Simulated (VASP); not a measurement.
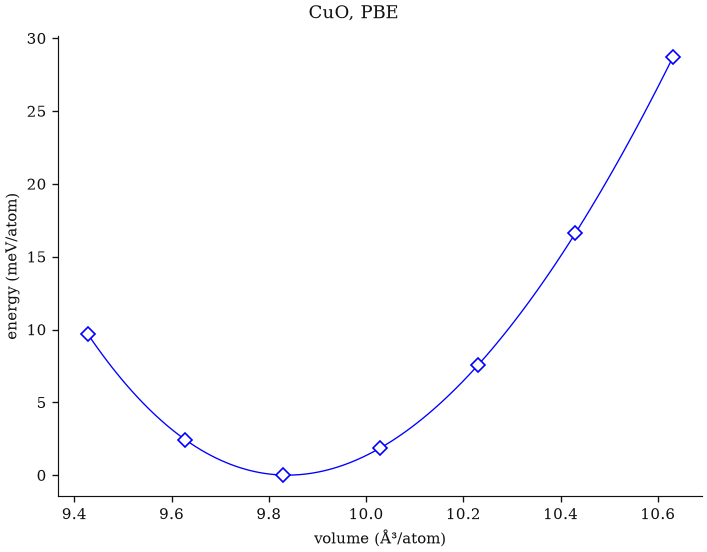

The plot gives the computed energy against volume for CuO, space group P1 (No. 1).

Structure:
```
Cu O
1.0
     0.18960   -2.17229   -2.04314
    -2.01972    0.10630   -1.95984
     2.38320    2.28584   -4.38944
Cu O
2 2
Direct
  0.45623 0.53069 0.48541
  0.97428 0.98587 0.02436
  0.80166 0.74472 0.73928
  0.26782 0.23873 0.25095
```

Calculation (VASP 6.6.1): plane-wave DFT, no spin polarisation; energies at scaled volumes of the given cell, shape and fractions fixed, counted from the fit's minimum, third-order Birch-Murnaghan fit. Level: PBE.

k mesh 10×10×5; occupations Fermi–Dirac; smearing width 0.05 eV; potentials VASP PAW PBE potentials, recommended; wave cutoff 520 eV.

From this curve and the settings, what does the calculation give for the pressure at the same points?

The pressure falls from 7.63 GPa at volume 9.43 Å³/atom to −10.98 GPa at 10.63 Å³/atom, and changes sign near 9.82 Å³/atom.

```tsv
volume (Å³/atom)	pressure (GPa)
9.43	7.63
9.63	3.54
9.83	-0.08
10.03	-3.30
10.23	-6.17
10.43	-8.72
10.63	-10.98
```

Keep in mind: shape and atomic fractions are frozen while scaling, which makes layered, chain and framework solids too stiff.

Wall-clock times with 4 atoms in the input: PBE single point, 1.9 min; PBE equation of state (7 runs), 1.8 to 13 min each. They ran on one MPI rank of Intel Xeon 6975P-C (Granite Rapids). Launch command: `mpirun -np 1 vasp_std > vasp.out`. The times give a sense of scale, and aren't a controlled comparison. The hosts were shared with other jobs.
